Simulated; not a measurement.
**Single-point calculation of Al23Ga8N32 (part 3 of 3)**

The same run, continued: Al23Ga8N32 (defect cell, 63 atoms in the cell); DFT PBE, scalar-relativistic, plane waves, PAW, spin-polarised; cutoff 420 eV, 2×2×2 k-mesh, Gaussian smearing of 0.05 eV, collinear spins. The structure derives from a Materials Project entry.

## Output, continued
```
    48      N      5.7174     0.6533
    49      N      5.9367     0.0403
    50      N      5.9491     0.0002
    51      N      5.9364     0.0406
    52      N      5.9491     0.0002
    53      N      5.9423     0.0045
    54      N      5.9403     0.0481
    55      N      5.7180     0.6518
    56      N      5.9502     0.0005
    57      N      5.9490     0.0001
    58      N      5.9366     0.0405
    59      N      5.9490     0.0001
    60      N      5.9364     0.0408
    61      N      5.9403     0.0478
    62      N      5.9423     0.0045
  spilling = 0.005175 (of n_electrons = 333.000000)
--- Bader charges: 63 sites ---
  site symbol  charge [e]  shift [e]    m [muB]
     0     Al      2.4311     0.0013     0.0002
     1     Al      2.4310     0.0013     0.0002
     2     Al      2.4282     0.0013     0.0046
     3     Al      2.4310     0.0013     0.0002
     4     Al      2.4282     0.0013     0.0046
     5     Al      2.4293     0.0013     0.0024
     6     Al      2.4291     0.0013     0.0000
     7     Al      2.4323     0.0014    -0.0001
     8     Al      2.4324     0.0014    -0.0002
     9     Al      2.4324     0.0013    -0.0001
    10     Al      2.4324     0.0014    -0.0001
    11     Al      2.4303     0.0013    -0.0004
    12     Al      2.4303     0.0013    -0.0004
    13     Al      2.4302     0.0013    -0.0004
    14     Al      2.4303     0.0013    -0.0004
    15     Al      2.4324     0.0014    -0.0001
    16     Al      2.4324     0.0014    -0.0001
    17     Al      2.4302     0.0013    -0.0004
    18     Al      2.4303     0.0013    -0.0004
    19     Al      2.4324     0.0014    -0.0001
    20     Al      2.4324     0.0014    -0.0002
    21     Al      2.4303     0.0013    -0.0004
    22     Al      2.4303     0.0013    -0.0004
    23     Ga      1.5394     0.0124    -0.0008
    24     Ga      1.5263     0.0119    -0.0009
    25     Ga      1.5393     0.0124    -0.0008
    26     Ga      1.5263     0.0119    -0.0009
    27     Ga      1.5396     0.0124    -0.0009
    28     Ga      1.5267     0.0119    -0.0009
    29     Ga      1.5394     0.0124    -0.0008
    30     Ga      1.5264     0.0119    -0.0009
    31      N     -1.6758     0.0027     0.6216
    32      N     -2.2069     0.0020    -0.0008
    33      N     -2.2037     0.0020    -0.0013
    34      N     -2.1813     0.0021     0.0403
    35      N     -2.2039     0.0020    -0.0013
    36      N     -2.1814     0.0021     0.0403
    37      N     -2.1903     0.0018     0.0452
    38      N     -2.2010     0.0020     0.0040
    39      N     -2.2068     0.0020    -0.0009
    40      N     -1.6730     0.0027     0.6258
    41      N     -2.1816     0.0021     0.0400
    42      N     -2.2040     0.0020    -0.0013
    43      N     -2.1812     0.0021     0.0403
    44      N     -2.2040     0.0020    -0.0013
    45      N     -2.2010     0.0020     0.0040
    46      N     -2.1903     0.0018     0.0452
    47      N     -2.2069     0.0020    -0.0009
    48      N     -1.6742     0.0027     0.6240
    49      N     -2.1816     0.0021     0.0400
    50      N     -2.2040     0.0020    -0.0013
    51      N     -2.1812     0.0021     0.0402
    52      N     -2.2040     0.0020    -0.0013
    53      N     -2.2009     0.0020     0.0040
    54      N     -2.1902     0.0018     0.0454
    55      N     -1.6751     0.0027     0.6226
    56      N     -2.2068     0.0020    -0.0008
    57      N     -2.2039     0.0020    -0.0013
    58      N     -2.1815     0.0021     0.0401
    59      N     -2.2038     0.0020    -0.0013
    60      N     -2.1812     0.0021     0.0404
    61      N     -2.1903     0.0018     0.0452
    62      N     -2.2010     0.0020     0.0040
  estimated error of the sums over rays = 5.1e-4 e
```

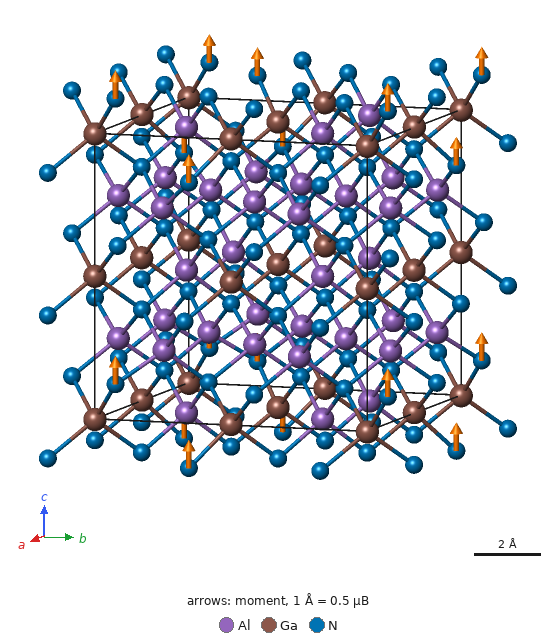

Fig. 1: Magnetic moments of the sites as orange arrows (ball-and-stick view of the cell of the calculation, seen slightly off an axis; bonded neighbours outside the cell are drawn too); small moments hardly show. The run is collinear, so the axis drawn is arbitrary. Site moments: N32, N41, N49, N56 (0.44 μB). They are counted near the atoms and needn't add up to the moment of the cell. Atoms are counted from 1 in the order of the input.

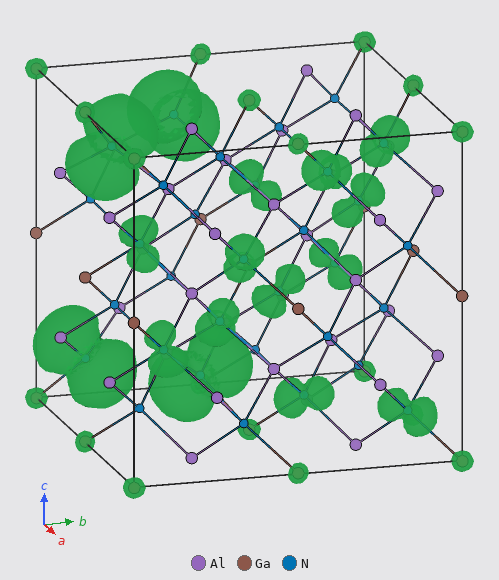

Fig. 2: Isosurfaces of the spin density at +0.015 (green) and −0.015 e/Å³ (red), seen slightly off an axis. Sticks mark near contacts. The outline is the calculation cell. The cell of the calculation (63 atoms) carries 3.0 μB net. Only one sign reaches the isovalue. In a PAW calculation such maps are meaningful between the atoms, not at the nuclei.

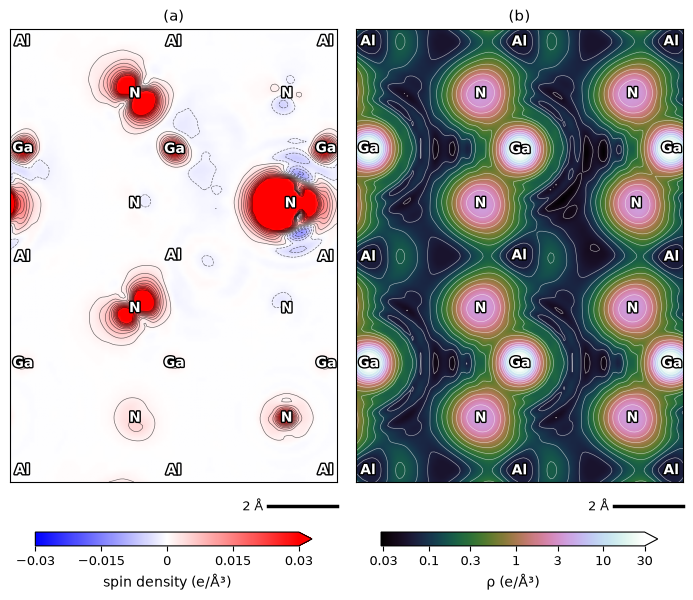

Fig. 3: (a) spin density (up minus down); (b) valence charge density (pseudo) on the (011) plane of the calculation cell. Atoms in the plane: Al, Ga and N. Al–N (1.86 Å): the density is about 0.74 e/Å³ at the midpoint. Ga–N (1.91 Å): ρ is about 0.74 e/Å³ halfway. Al–N (1.88 Å): the density is about 0.7 e/Å³ at the midpoint. Ga–N (1.95 Å): ρ is about 0.66 e/Å³ halfway. Away from the nuclei the density in this plane falls to 0.03 e/Å³ at its lowest. The cell of the calculation (63 atoms) carries 3.0 μB net.

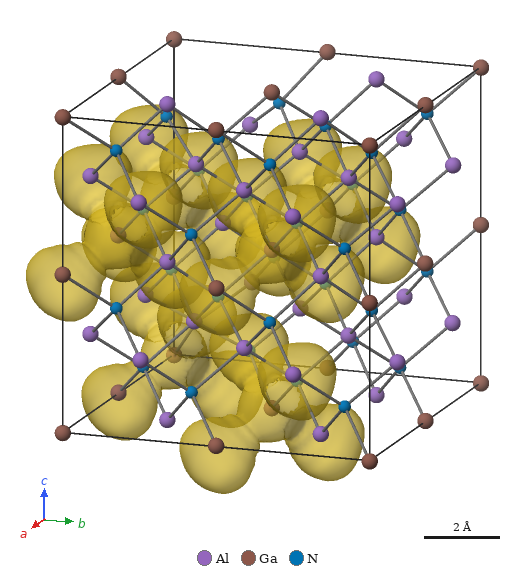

Fig. 4: Isosurface of the valence electron density at 0.4 e/Å³ (yellow), seen slightly off an axis. Sticks mark near contacts. The outline is the calculation cell. At this value the density breaks into separate islands; it holds about 75 % of the electrons treated as valence (semicore included). On the grid the lowest density along these lines, outside the cores, is 0.61 e/Å³ (Al–N, 1.86 Å), 0.73 e/Å³ (Ga–N, 1.91 Å), 0.56 e/Å³ (Al–N, 1.90 Å) and 0.66 e/Å³ (Ga–N, 1.95 Å).

The run was set up as follows.

## The input
```yaml
crystal:
  lattice:
    - [8.802877, 0.0, 0.0]
    - [0.0, 8.802877, 0.0]
    - [0.0, 0.0, 8.802877]
  atoms:
    - { symbol: Al, position: [0.2499444882, 0.250338338, 0.5001353865] }
    - { symbol: Al, position: [0.2499318278, 0.7503224764, 0.0001427779] }
    - { symbol: Al, position: [0.2499327546, 0.7502787248, 0.5001623198] }
    - { symbol: Al, position: [0.7499677623, 0.2503540211, 0.0001594482] }
    - { symbol: Al, position: [0.7499948791, 0.2503553595, 0.5001109469] }
    - { symbol: Al, position: [0.7499462916, 0.7503643176, 0.0001780576] }
    - { symbol: Al, position: [0.7499519748, 0.7503391309, 0.5001462933] }
    - { symbol: Al, position: [0.2528405313, -0.0008541677, 0.2510928466] }
    - { symbol: Al, position: [0.2469255246, -0.0008665447, 0.7491601989] }
    - { symbol: Al, position: [0.247022155, 0.5015190928, 0.2510529083] }
    - { symbol: Al, position: [0.2529218251, 0.501506653, 0.7492161313] }
    - { symbol: Al, position: [0.7505932669, 2.4388e-05, 0.2501122333] }
    - { symbol: Al, position: [0.7493096211, -3.28219e-05, 0.750197178] }
    - { symbol: Al, position: [0.7493159871, 0.500682122, 0.2501192804] }
    - { symbol: Al, position: [0.750586423, 0.5007340299, 0.7501795432] }
    - { symbol: Al, position: [-0.0011102545, 0.2534538174, 0.2510680517] }
    - { symbol: Al, position: [-0.0012669818, 0.2472852496, 0.7492062022] }
    - { symbol: Al, position: [-0.000424612, 0.7509094477, 0.2501577688] }
    - { symbol: Al, position: [-0.0004085436, 0.749776595, 0.7501884906] }
    - { symbol: Al, position: [0.5010097341, 0.2473151188, 0.2510011817] }
    - { symbol: Al, position: [0.5012055994, 0.253433198, 0.7491407454] }
    - { symbol: Al, position: [0.5003051257, 0.7497583333, 0.2501277535] }
    - { symbol: Al, position: [0.5002932061, 0.7509034066, 0.7501734869] }
    - { symbol: Ga, position: [0.0002838267, 0.0006473927, -0.0019846937] }
    - { symbol: Ga, position: [-0.0005091277, -0.0001276356, 0.4993972664] }
    - { symbol: Ga, position: [0.0002178359, 0.500137428, 0.0022866273] }
    - { symbol: Ga, position: [-0.0004893448, 0.5008104631, 0.5009127108] }
    - { symbol: Ga, position: [0.4996331606, 0.0006014064, 0.0023621541] }
    - { symbol: Ga, position: [0.5003793938, -0.0001281016, 0.5008807676] }
    - { symbol: Ga, position: [0.4996172632, 0.5000052519, -0.0019634857] }
    - { symbol: Ga, position: [0.5003974538, 0.5007873945, 0.49936043] }
    - { symbol: "N", position: [0.3846194184, 0.3849957438, 0.1410841124], spin: 0.44 }
    - { symbol: "N", position: [0.372646039, 0.3729991782, 0.6271680187] }
    - { symbol: "N", position: [0.3726081909, 0.8714977707, 0.1283730863] }
    - { symbol: "N", position: [0.3720040055, 0.8716846499, 0.6275827271] }
    - { symbol: "N", position: [0.8711004307, 0.3730503068, 0.1283691083] }
    - { symbol: "N", position: [0.8713294948, 0.3723880166, 0.6275991847] }
    - { symbol: "N", position: [0.8715695636, 0.8719689134, 0.1279608263] }
    - { symbol: "N", position: [0.8717852961, 0.8722448616, 0.6281324473] }
    - { symbol: "N", position: [0.3725807505, 0.1276101401, 0.3731378006] }
    - { symbol: "N", position: [0.384908925, 0.115465185, 0.8589477069], spin: 0.44 }
    - { symbol: "N", position: [0.3720209626, 0.6289748864, 0.3726993697] }
    - { symbol: "N", position: [0.3726306119, 0.6291363683, 0.871927611] }
    - { symbol: "N", position: [0.8713978762, 0.1283310756, 0.3726744979] }
    - { symbol: "N", position: [0.8710830003, 0.1276349967, 0.8719323546] }
    - { symbol: "N", position: [0.8717824121, 0.6284278103, 0.37219143] }
    - { symbol: "N", position: [0.8715480796, 0.6287870732, 0.8723848854] }
    - { symbol: "N", position: [0.127341639, 0.373058198, 0.3731243278] }
    - { symbol: "N", position: [0.1151313473, 0.3850952778, 0.8591131929], spin: 0.44 }
    - { symbol: "N", position: [0.1279105986, 0.8716764043, 0.3727352128] }
    - { symbol: "N", position: [0.1272914748, 0.8715299041, 0.8719412053] }
    - { symbol: "N", position: [0.6285271092, 0.372323481, 0.372663483] }
    - { symbol: "N", position: [0.6288371311, 0.3730522181, 0.8719337862] }
    - { symbol: "N", position: [0.6280860908, 0.8722669629, 0.3721596853] }
    - { symbol: "N", position: [0.6282906074, 0.8719395907, 0.8723818521] }
    - { symbol: "N", position: [0.1152298908, 0.1156507156, 0.1411537142], spin: 0.44 }
    - { symbol: "N", position: [0.1272817247, 0.1276692496, 0.627165345] }
    - { symbol: "N", position: [0.1272783654, 0.6292132381, 0.1283676061] }
    - { symbol: "N", position: [0.1279092009, 0.6289552121, 0.6276599557] }
    - { symbol: "N", position: [0.6287650766, 0.1276743687, 0.1283793304] }
    - { symbol: "N", position: [0.6285819125, 0.1282839638, 0.6275383823] }
    - { symbol: "N", position: [0.6283149427, 0.6287474388, 0.1279379458] }
    - { symbol: "N", position: [0.6280468467, 0.628453482, 0.6281046982] }
magnetization:
  spin_polarized: true
basis:
  ecutwfc: 420
  fft_grid_basis: typed
kpoints:
  mp_grid: { grid: [2, 2, 2] }
hamiltonian:
  xc: pbe
  pseudopotentials: { kind: paw }
scf:
  occupations: { method: gaussian, width: 0.05 }
output:
  forces: true
  stress: false
  eigenvalues: true
  bader: true
  write_density: true
  volumetric_format: npy
  populations: true
```

Command:
```bash
dft run input.yaml --threads 8 --pin off --max-ram 16384MiB --backend cpu --events-out ev --progress --plain --runs-dir out
```

## Summary

| quantity | value |
| --- | --- |
| outcome | converged |
| electrons treated | 333 |
| free energy | −54977.4151 eV |
| Fermi energy | 7.857 eV |
| gap on the k-point mesh | 0.51 eV |
| net moment of the cell | 3.00 μB |
| integrated absolute moment | 3.26 μB |
| largest force (length of the vector) | 0.014 eV/Å |
| hardware | 8 threads of Arm Neoverse V2, 24 GiB of memory available, shared host |
| wall time | 2.3 min (CPU time 18 min) |
| peak memory | 6.1 GiB |
